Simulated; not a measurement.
BaGaGeH

Input

```
crystal:
  lattice:
    - [4.3344, 0.0, 0.0]
    - [-2.1672, 3.7537005102, 0.0]
    - [0.0, 0.0, 5.1895]
  atoms:
    - { symbol: Ba, position: [0.0, 0.0, 0.0] }
    - { symbol: Ge, position: [0.3333333333, 0.6666666667, 0.4437] }
    - { symbol: Ga, position: [0.6666666667, 0.3333333333, 0.5432] }
    - { symbol: H, position: [0.6666666667, 0.3333333333, 0.873] }
hamiltonian:
  xc: pbe
  pseudopotentials: { kind: paw }
kpoints:
  mp_grid: { grid: [7, 7, 5] }
scf:
  occupations: { method: fermi_dirac, width: 0.05 }
output:
  forces: true
  stress: true
  eigenvalues: true
  write_density: true
  write_potential: true
  elf: true
  volumetric_format: npy
```

Run with:

```sh
dft run input.yaml --threads 2 --pin off --max-ram 5120MiB --backend cpu --events-out ev --progress --plain --runs-dir out
```

Below, planes, directions and counts refer to the conventional cell (a = 4.33 Å, b = 4.33 Å, c = 5.19 Å, α = 90.00°, β = 90.00°, γ = 120.00°).

Space group P3m1.

Level of theory: Kohn-Sham DFT of a periodic cell, PBE, built-in PAW.

### Predict the valence pseudo-density and electron localisation function between the atoms.

Ga–H (1.71 Å): the density is about 0.63 e/Å³ at the midpoint; the ELF climbs to about 1 towards the hydrogen.
Ba–H (2.59 Å): ρ at the midpoint is about 0.28 e/Å³; the ELF climbs to about 1 towards the hydrogen (an ionic contact to a hydride ion).
Ba–Ge (3.40 Å): ρ is about 0.12 e/Å³ halfway; the ELF peaks at about 0.60 in the valence shell of Ge, 1.2 Å from its nucleus, and drops to about 0.10 between the two atoms: no shared electron pair shows on this line.
Ba–Ge (3.82 Å): the density is about 0.07 e/Å³ at the midpoint; the ELF peaks at about 0.55 in the valence shell of Ge, 1.3 Å from its nucleus, and drops to about 0.10 between the two atoms; no localised pair shows between them.

### Metal or insulator at this level of theory?

It is gapped, with a Kohn–Sham gap of 0.53 eV at the computed k-points, an upper bound to the gap of this method.

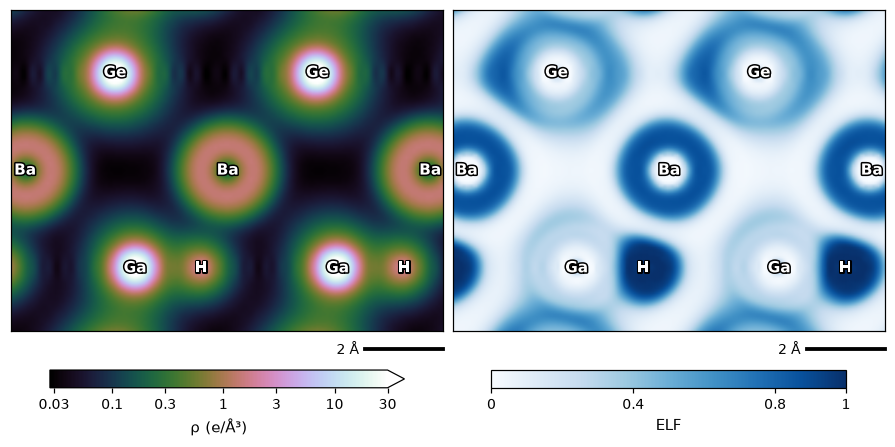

Computed valence pseudo-density and electron localisation function on the (110) plane of the conventional cell, in this order. 

Core electrons are frozen (PAW), and the valence fields are smoothed inside the atomic spheres.

The PBE single point behind this (4 atoms in its input) needed 5.4 s of wall time on 2 threads of Arm Neoverse V1, with a peak memory of 0.38 GiB. The host was shared, so the time is rough. The program was a development build.
